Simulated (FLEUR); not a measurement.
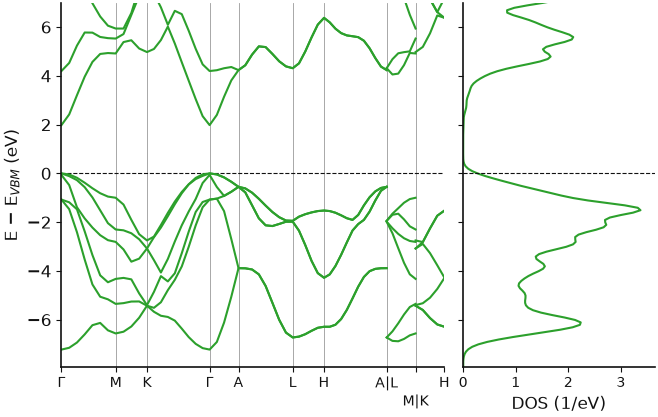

Band structure and density of states. Energies are counted from the top of the valence band. The DOS curve is built from the levels of the k mesh with Gaussians 0.55 eV wide, which also blur the band edges; ripples of that width can come from the mesh.

What lattice type does the k path imply?

Answer. A hexagonal (primitive) lattice: the path Γ–M–K–Γ–A–L–H–A|L–M|K–H runs through the special points of its Brillouin zone.

The material is wurtzite GaN, space group P6_3mc, 4 atoms in the cell; a = 3.180 Å, c = 5.166 Å (hexagonal axes).

Level of theory: LDA, all-electron, no spin polarisation, no spin-orbit coupling, 10×10×5 k mesh, Fermi-Dirac smearing of 0.05 eV; code FLEUR MaX-R8.1 (later development tree).

Metal, semiconductor or insulator, and what is the gap?

Answer. A semiconductor. The gap along this path is 1.98 eV and direct: both edges lie at Γ.

Where is the tallest peak of the filled states in the window?

Answer. Within the window shown, the tallest peak of the filled states lies 1.5 eV under the valence-band top, at about 3.4 states per eV and cell.

What are the direct gaps at H, M and K?

Answer. The direct gaps are 7.90 eV at H, 5.92 eV at M and 7.72 eV at K.

LDA, GGA and most meta-GGA functionals understate gaps.

Run time: the LDA band structure behind this (4 atoms in its input) needed 1.7 min (wall time) on 4 MPI ranks of Arm Neoverse V2. Launch command: `inpgen -f crystal.txt -profile fastHighL; mpirun -n 4 fleur_MPI -pe_per_kpt 1; mpirun -n 4 fleur_MPI -pe_per_kpt 1 (bands)`. The host was shared with other jobs, which can slow a run.
